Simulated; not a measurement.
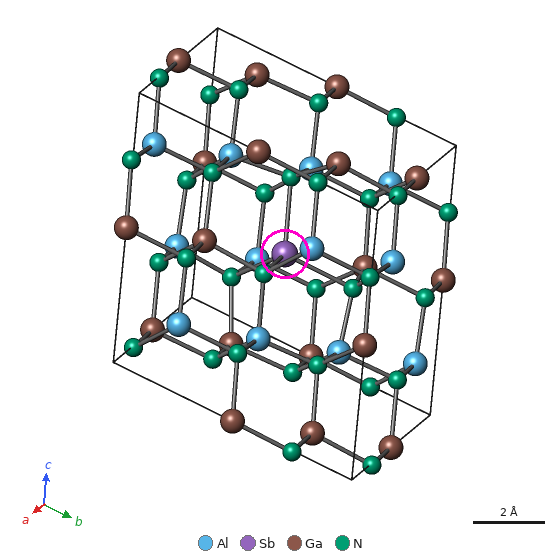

Ball-and-stick drawing of the structure, looking slightly off an axis. The supercell is outlined; an atom on or near a face, edge or corner is repeated at each equivalent position. The host is AlGaN2, in a cell of 32 sites, and the cell is neutral. A ring marks the defect's site.

**How does this supercell depart from the perfect host?**

Antimony on a gallium site (a substitutional impurity). It is bonded to four N in a tetrahedral arrangement at about 2.2 Å.

The atoms were relaxed in the host's cell with DFT PBE, scalar-relativistic, plane waves, PAW.

The PBE relaxation behind this (32 atoms in its input) took 59 s of wall time on 4 threads (processor not recorded). The program was a development build.
